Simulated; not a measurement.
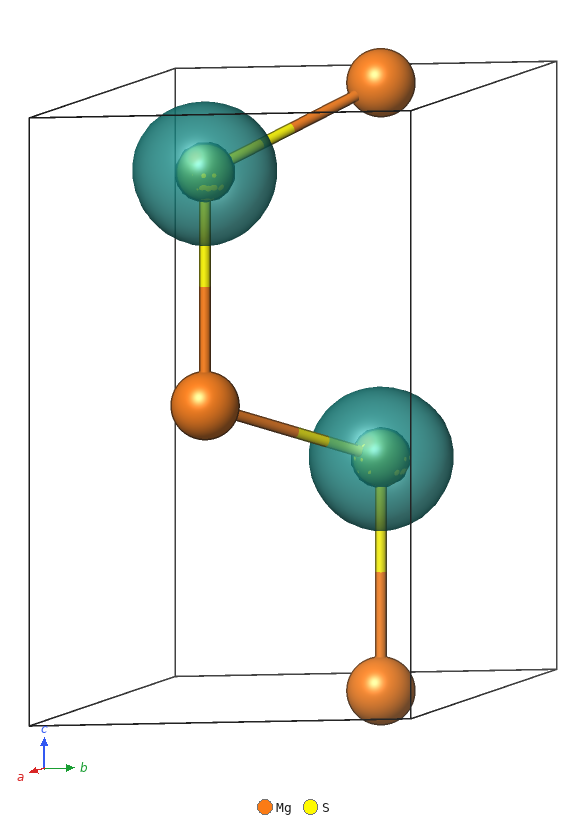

Figure 1: MgS. Density of the Kohn–Sham states from −11.4 to −10.5 eV about the valence-band maximum (a separate group of bands), scaled to one electron a cell: teal surface at 0.08 1/Å³, in the conventional cell seen slightly off an axis.

Space group P6_3mc. The cell comes from a database of computed structures, not from a measurement.

Computed with an electronic-structure code, DFT PBE, scalar-relativistic, plane waves, PAW.

The plotted fields are those of the smooth pseudo-waves, so they aren't physical inside the PAW spheres.

### Which atoms and orbitals make up these states?

Projected on a minimal set of atomic orbitals (Löwdin), they are S 3s (90 %) and Mg 3s (10 %). In space (atomic cells sized by Bader volumes) the density divides as S over 95 % and Mg little. The group holds 4 electrons when full, in the cell of the calculation (4 atoms).

Of two timed runs behind this (inputs of 4 atoms), the shorter needed 16 s of wall time and the longer 60 s, on one thread of Arm Neoverse N1. The hosts were shared, so the times are rough. The program was a development build.
